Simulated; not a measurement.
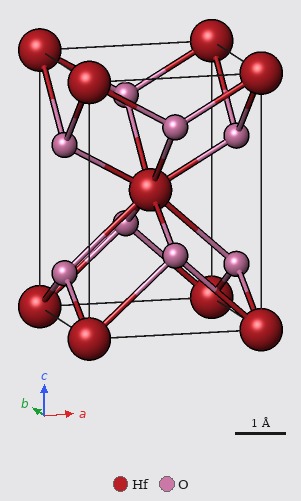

Lattice vibrations of crystalline HfO₂, at the zone centre. A ball-and-stick model of the cell of the calculation, seen slightly off an axis.

All numbers below come from DFT PBE, scalar-relativistic, plane waves, PAW.

Input
```yaml
crystal:
  lattice:
    - [3.6043048131, 0.0, 0.0]
    - [0.0, 3.6043048131, 0.0]
    - [0.0, 0.0, 5.2639671549]
  atoms:
    - { symbol: Hf, position: [0.5, 0.5, 0.5] }
    - { symbol: Hf, position: [0.0, 0.0, 0.0] }
    - { symbol: O, position: [0.0, 0.5, 0.6932521152] }
    - { symbol: O, position: [0.5, 0.0, 0.8067478848] }
    - { symbol: O, position: [0.5, 0.0, 0.3067478848] }
    - { symbol: O, position: [0.0, 0.5, 0.1932521152] }
basis:
  ecutwfc: 420
kpoints:
  mp_grid: { grid: [6, 6, 4] }
hamiltonian:
  xc: pbe
scf:
  occupations: { method: gaussian, width: 0.05 }
output:
  eigenvalues: true
phonons:
  method: fd
  supercell: [1, 1, 1]
  amplitude: 0.02
  eigenvectors: true
  dielectric: false
```

Run as
```bash
dft run input.yaml --threads 2 --pin off --max-ram 5120MiB --backend cpu --events-out ev --progress --plain --runs-dir out
```

Frequencies are those without the non-analytic (LO–TO) term.

List the optical modes.

Answer. The calculation's cell holds 6 atoms, so there are 15 optical modes, in 10 levels. The optical modes span 2E_u + 3E_g + 2B₁g + A₂u + A₁g + B₂u. No level is unstable.

| level | symmetry | frequency (cm⁻¹) | activity |
| --- | --- | --- | --- |
| 1 | E_u | 23 | infrared-active |
| 2 | E_g | 93 | Raman-active |
| 3 | B₁g | 208 | Raman-active |
| 4 | A₂u | 305 | infrared-active |
| 5 | A₁g | 310 | Raman-active |
| 6 | E_g | 417 | Raman-active |
| 7 | E_u | 449 | infrared-active |
| 8 | B₁g | 573 | Raman-active |
| 9 | B₂u | 627 | silent |
| 10 | E_g | 648 | Raman-active |

The displacement patterns (one member of each degenerate set), 6 of the levels:

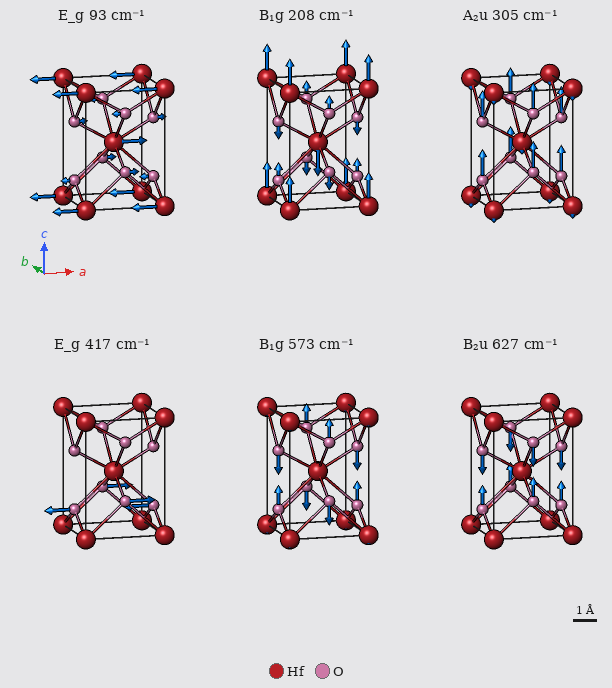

Timing: a run of the PBE phonon calculation behind this needed 37 s (wall time) on 2 threads of Arm Neoverse V2, with a peak memory of 0.47 GiB. The host was shared, and the program was a development build.
